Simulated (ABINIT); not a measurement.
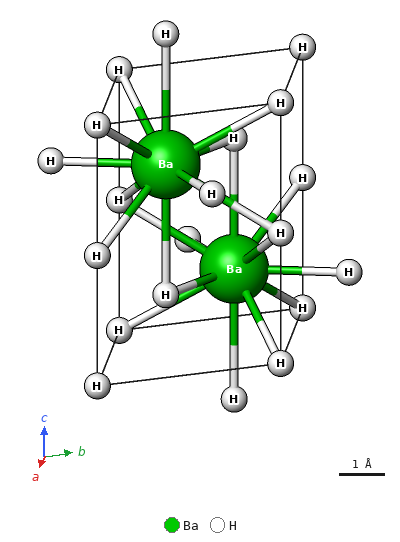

*The structure (ball-and-stick view of the cell of the calculation, seen at an oblique angle; bonded neighbours outside the cell are drawn too). An atom can appear more than once, as a periodic image.*

# Run report: BaH2, optical-spectrum calculation (part 1 of 2)

System: BaH2 (P6₃/mmc, 6 atoms in the cell).
Method: Kohn-Sham DFT of a periodic cell, LDA, PseudoDojo NC SR LDA v0.4.1 standard, no spin polarisation (ABINIT 10.8.3).

The structure derives from a Materials Project entry.

Output
```
.Version 10.8.3 of ABINIT
 DATASET    1 : space group P6_3/m m c (#194); Bravais hP (primitive hexag.)
================================================================================
 Values of the parameters that define the memory need for DATASET  1.
     intxc =       0    ionmov =       0      iscf =       7    lmnmax =       6
     lnmax =       6     mgfft =      60  mpssoang =       3    mqgrid =    3001
     natom =       6  nloc_mem =       1    nspden =       1   nspinor =       1
    nsppol =       1      nsym =      24    n1xccc =    2501    ntypat =       2
    occopt =       1   xclevel =       1
       mpw =        5009          nfft =      121500          nkpt =          30
================================================================================
================================================================================

 DATASET    2 : space group P6_3/m m c (#194); Bravais hP (primitive hexag.)
================================================================================
 Values of the parameters that define the memory need for DATASET  2.
     intxc =       0    ionmov =       0      iscf =      -2    lmnmax =       6
     lnmax =       6     mgfft =      60  mpssoang =       3    mqgrid =    3001
     natom =       6  nloc_mem =       1    nspden =       1   nspinor =       1
    nsppol =       1      nsym =      24    n1xccc =    2501    ntypat =       2
    occopt =       1   xclevel =       1
       mpw =        5009          nfft =      121500          nkpt =          30
================================================================================
================================================================================

 DATASET    3 : space group P6_3/m m c (#194); Bravais hP (primitive hexag.)
================================================================================
 Values of the parameters that define the memory need for DATASET  3.
     intxc =       0    ionmov =       0      iscf =       7    lmnmax =       6
     lnmax =       6     mgfft =      60  mpssoang =       3    mqgrid =    3001
     natom =       6  nloc_mem =       1    nspden =       1   nspinor =       1
    nsppol =       1      nsym =      24    n1xccc =    2501    ntypat =       2
    occopt =       1   xclevel =       1
       mpw =        5009          nfft =      121500          nkpt =          30
================================================================================
================================================================================

--------------------------------------------------------------------------------
------------- Echo of variables that govern the present computation ------------
--------------------------------------------------------------------------------
 -outvars: echo values of preprocessed input variables --------
            acell      8.4320053101E+00  8.4320053103E+00  1.1442844600E+01 Bohr
              amu      1.37327000E+02  1.00794000E+00
           diemac      6.00000000E+00
             ecut      2.80000000E+01 Hartree
           getden1          0
           getden2          1
           getden3          0
           getwfk1          0
           getwfk2          0
           getwfk3          2
             iscf1          7
             iscf2         -2
             iscf3          7
              ixc           7
           jdtset        1    2    3
         kptrlatt        8    0    0      0    8    0      0    0    6
          kptrlen      6.74560425E+01
            natom           6
            nband1         12
            nband2         22
            nband3         18
           nbdbuf1          0
           nbdbuf2          4
           nbdbuf3          0
           ndtset           3
            ngfft          45      45      60
             nkpt          30
            nstep1         80
            nstep2        120
            nstep3         80
             nsym          24
           ntypat           2
        optdriver1          0
        optdriver2          0
        optdriver3          8
           prtden1          1
           prtden2          0
           prtden3          1
        prtebands           0
           prteig           0
           prtevk1          0
           prtevk2          0
           prtevk3          1
            prtwf1          0
            prtwf2          1
            prtwf3          1
            rprim      1.0000000000E+00  0.0000000000E+00  0.0000000000E+00
                      -5.0000000000E-01  8.6602540380E-01  0.0000000000E+00
                       0.0000000000E+00  0.0000000000E+00  1.0000000000E+00
           shiftk      0.00000000E+00  0.00000000E+00  5.00000000E-01
          spgroup         194
           tolvrs1     1.00000000E-12
           tolvrs2     0.00000000E+00
           tolvrs3     0.00000000E+00
           tolwfr1     0.00000000E+00
           tolwfr2     1.00000000E-12
           tolwfr3     0.00000000E+00
            typat      1  1  2  2  2  2
         wfk_task1          0
         wfk_task2          0
         wfk_task3          7
           xangst     -3.5277914134E-11  2.5761513634E+00  1.5138231465E+00
                       2.2310125246E+00  1.2880756817E+00  4.5414694394E+00
                       0.0000000000E+00  0.0000000000E+00  0.0000000000E+00
                       0.0000000000E+00  0.0000000000E+00  3.0276462930E+00
                       2.2310125246E+00  1.2880756817E+00  1.5138231465E+00
                      -3.5277914134E-11  2.5761513634E+00  4.5414694394E+00
            xcart     -6.6665596006E-11  4.8682205358E+00  2.8607111499E+00
                       4.2160026550E+00  2.4341102679E+00  8.5821334497E+00
                       0.0000000000E+00  0.0000000000E+00  0.0000000000E+00
                       0.0000000000E+00  0.0000000000E+00  5.7214222998E+00
                       4.2160026550E+00  2.4341102679E+00  2.8607111499E+00
                      -6.6665596006E-11  4.8682205358E+00  8.5821334497E+00
             xred      3.3333333333E-01  6.6666666667E-01  2.5000000000E-01
                       6.6666666667E-01  3.3333333333E-01  7.5000000000E-01
                       0.0000000000E+00  0.0000000000E+00  0.0000000000E+00
                       0.0000000000E+00  0.0000000000E+00  5.0000000000E-01
                       6.6666666667E-01  3.3333333333E-01  2.5000000000E-01
                       3.3333333333E-01  6.6666666667E-01  7.5000000000E-01
            znucl       56.00000    1.00000

================================================================================

 chkinp: Checking input parameters for consistency, jdtset=   1.

 chkinp: Checking input parameters for consistency, jdtset=   2.

 chkinp: Checking input parameters for consistency, jdtset=   3.

================================================================================
== DATASET  1 ==================================================================

--- !DatasetInfo
iteration_state: {dtset: 1, }
dimensions: {natom: 6, nkpt: 30, mband: 12, nsppol: 1, nspinor: 1, nspden: 1, mpw: 5009, }
cutoff_energies: {ecut:  28.0, pawecutdg:  -1.0, }
electrons: {nelect:   2.40000000E+01, charge:   0.00000000E+00, occopt:   1.00000000E+00, tsmear:   1.00000000E-02, }
meta: {optdriver: 0, ionmov: 0, optcell: 0, iscf: 7, paral_kgb: 0, }
...

 Exchange-correlation functional for the present dataset will be:
  LDA: Perdew-Wang 92 LSD fit to Ceperley-Alder data - ixc=7
  J.P.Perdew and Y.Wang, PRB 45, 13244 (1992)

 Real(R)+Recip(G) space primitive vectors, cartesian coordinates (Bohr,Bohr^-1):
 R(1)=  8.4320053  0.0000000  0.0000000  G(1)=  0.1185958  0.0684713  0.0000000
 R(2)= -4.2160027  7.3023308  0.0000000  G(2)=  0.0000000  0.1369426  0.0000000
 R(3)=  0.0000000  0.0000000 11.4428446  G(3)=  0.0000000  0.0000000  0.0873909
 Unit cell volume ucvol=  7.0457361E+02 bohr^3
 Angles (23,13,12)=  9.00000000E+01  9.00000000E+01  1.20000000E+02 degrees

 getcut: wavevector=  0.0000  0.0000  0.0000  ngfft=  45  45  60
         ecut(hartree)=     28.000   => boxcut(ratio)=   2.19067

--- Pseudopotential description ------------------------------------------------
- pspini: atom type   1  psp file is ./Ba.upf
  56.00000  10.00000  180309                  znucl, zion, pspdat
12 -1012 2 -1 1912                            pspcod,pspxc,lmax,lloc,mmax
     nproj     2     2     2

- pspini: atom type   2  psp file is ./H.upf
   1.00000   1.00000  180309                  znucl, zion, pspdat
12 -1012 1 -1 1180                            pspcod,pspxc,lmax,lloc,mmax
     nproj     2     1     0

   1.27970491E+03                                ecore*ucvol(ha*bohr**3)
--------------------------------------------------------------------------------

================================================================================

--- !BeginCycle
iteration_state: {dtset: 1, }
solver: {iscf: 7, nstep: 80, nline: 4, wfoptalg: 0, }
tolerances: {tolvrs: 1.00E-12, }
...

     iter   Etot(hartree)      deltaE(h)  residm     vres2
 ETOT  1  -58.700860413381    -5.870E+01 6.269E-02 2.054E+02
 ETOT  2  -58.747611050385    -4.675E-02 3.050E-06 7.154E+00
 ETOT  3  -58.749212187514    -1.601E-03 1.161E-05 1.452E-01
 ETOT  4  -58.749225754550    -1.357E-05 2.259E-07 1.039E-03
 ETOT  5  -58.749225903400    -1.488E-07 5.672E-09 9.783E-05
 ETOT  6  -58.749225912837    -9.438E-09 3.440E-10 1.589E-06
 ETOT  7  -58.749225912970    -1.324E-10 1.450E-12 2.196E-08
 ETOT  8  -58.749225912972    -2.252E-12 7.973E-14 4.479E-10
 ETOT  9  -58.749225912971     7.958E-13 7.696E-16 6.274E-12
 ETOT 10  -58.749225912971    -2.061E-13 1.434E-17 8.516E-15

 At SCF step   10       vres2   =  8.52E-15 < tolvrs=  1.00E-12 =>converged.

 Cartesian components of stress tensor (hartree/bohr^3)
  sigma(1 1)=  1.13243973E-04  sigma(3 2)=  0.00000000E+00
  sigma(2 2)=  1.13243973E-04  sigma(3 1)=  0.00000000E+00
  sigma(3 3)=  1.11671362E-04  sigma(2 1)=  3.68529569E-14

--- !ResultsGS
iteration_state: {dtset: 1, }
comment   : Summary of ground state results
lattice_vectors:
- [  8.4320053,   0.0000000,   0.0000000, ]
- [ -4.2160027,   7.3023308,   0.0000000, ]
- [  0.0000000,   0.0000000,  11.4428446, ]
lattice_lengths: [   8.43201,    8.43201,   11.44284, ]
lattice_angles: [ 90.000,  90.000, 120.000, ] # degrees, (23, 13, 12)
lattice_volume:   7.0457361E+02
convergence: {deltae: -2.061E-13, res2:  8.516E-15, residm:  1.434E-17, diffor: null, }
etotal    :  -5.87492259E+01
entropy   :   0.00000000E+00
fermie    :   1.49726756E-01
cartesian_stress_tensor: # hartree/bohr^3
- [  1.13243973E-04,   3.68529569E-14,   0.00000000E+00, ]
- [  3.68529569E-14,   1.13243973E-04,   0.00000000E+00, ]
- [  0.00000000E+00,   0.00000000E+00,   1.11671362E-04, ]
pressure_GPa:  -3.3163E+00
xred      :
- [  3.3333E-01,   6.6667E-01,   2.5000E-01, Ba]
- [  6.6667E-01,   3.3333E-01,   7.5000E-01, Ba]
- [  0.0000E+00,   0.0000E+00,   0.0000E+00,  H]
- [  0.0000E+00,   0.0000E+00,   5.0000E-01,  H]
- [  6.6667E-01,   3.3333E-01,   2.5000E-01,  H]
- [  3.3333E-01,   6.6667E-01,   7.5000E-01,  H]
cartesian_forces: # hartree/bohr
- [  8.51563418E-29,   4.91650369E-29,  -0.00000000E+00, ]
- [  8.51563418E-29,   4.91650369E-29,  -0.00000000E+00, ]
- [ -4.25781709E-29,  -2.45825184E-29,  -0.00000000E+00, ]
- [ -4.25781709E-29,  -2.45825184E-29,  -0.00000000E+00, ]
- [  1.49023598E-28,   1.59786370E-28,  -0.00000000E+00, ]
- [ -2.34179940E-28,  -2.08951407E-28,  -0.00000000E+00, ]
force_length_stats: {min:   4.91650369E-29, max:   3.13848585E-28, mean:   1.37888835E-28, }
...

 Integrated electronic density in atomic spheres:
 ------------------------------------------------
 Atom  Sphere_radius  Integrated_density
    1        2.00000          5.26244060
    2        2.00000          5.26244060
    3        2.00000          1.11479431
    4        2.00000          1.11479431
    5        2.00000          1.23487005
    6        2.00000          1.23487005
================================================================================

 ----iterations are completed or convergence reached----
```

The ABINIT run behind this (6 atoms in its input) needed 2.3 min of wall time on one thread of Arm Neoverse V2. The host was shared, so the time is rough.
